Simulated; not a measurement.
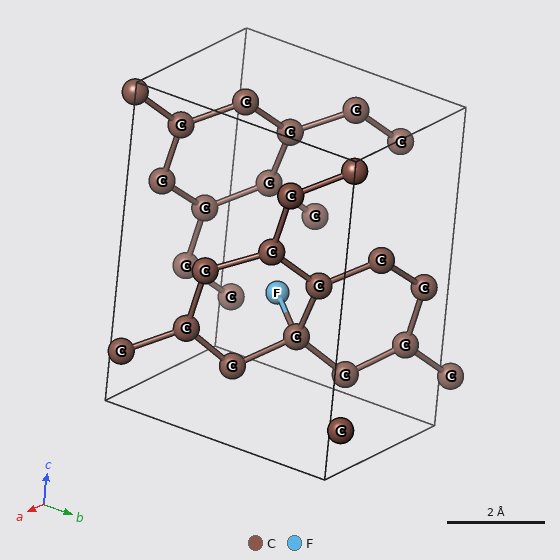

Shown here is a ball-and-stick view of the crystal, taken slightly off an axis. The frame is the supercell; atoms at its boundary are shown with their periodic copies. The host is C, in a cell of 18 sites, and the cell is neutral.

How does this supercell depart from the perfect host?

An interstitial fluorine atom. It is bonded to one C at about 1.5 Å.

Run with DFT PBE+D3(BJ), scalar-relativistic, plane waves, PAW and these settings: a kinetic-energy cutoff of 420 eV, a 4×4×4 grid in reciprocal space, Gaussian smearing of 0.01 eV, collinear spins.

Does the defect leave unpaired spin?

No net moment.

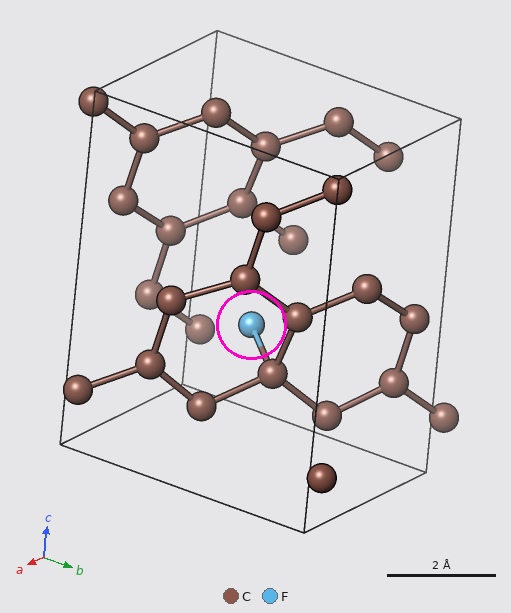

The same cell with a ring at the defect's site.

The atoms were relaxed in the host's cell with DFT PBE+D3(BJ), scalar-relativistic, plane waves, PAW.

Time and hardware: the PBE+D3(BJ) relaxation behind this (19 atoms in its input) needed 6.8 min of wall time on 4 threads of Intel Xeon Platinum 8259CL (Skylake/Cascade Lake), with a peak memory of 0.92 GiB. The machine was shared, and the program was a development build.
